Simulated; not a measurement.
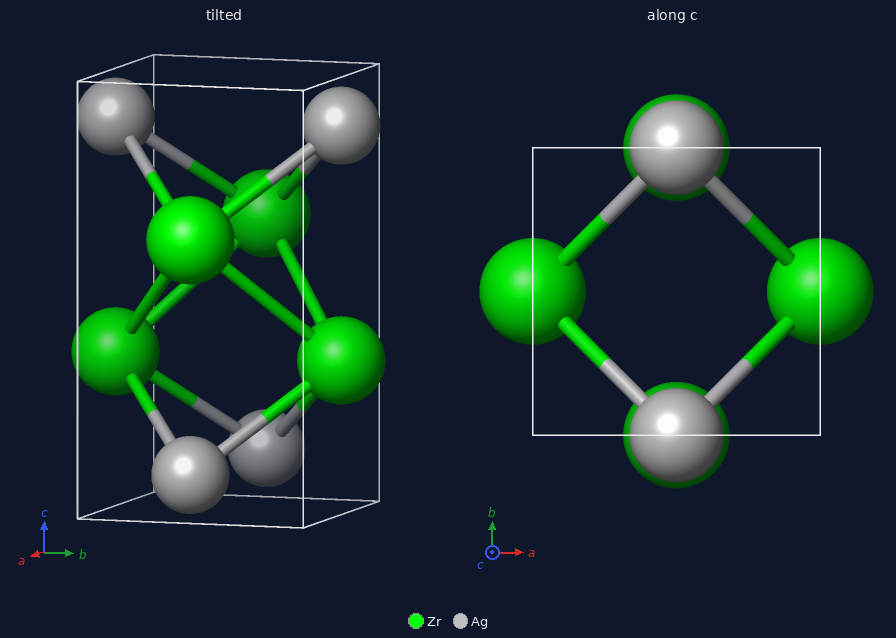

Drawn in the ball-and-stick manner and seen slightly off an axis and along the c axis. The conventional unit cell is drawn as a box.

Read off the composition.

ZrAg. The cell holds 2 Zr, 2 Ag, counting shared atoms by their share.

Which Bravais lattice does it have?

Primitive tetragonal.

Determine the space group.

P4/nmm (No. 129), with Zr on 2c and Ag on 2c.

What kind of network do the bonds form?

The bonds build a three-dimensional framework.

The model was built from a structure as deposited in the Crystallography Open Database. The cell was then strained or its atoms displaced on purpose. It went into a calculation with the program.

At this level of theory the cell isn't at rest (stretched, at -8 GPa), so its distances can differ from those at equilibrium, the more so the softer the solid.

Cost: the PBE single point behind this (4 atoms in its input) took 13 s on one thread (processor not recorded). The program was a development build.
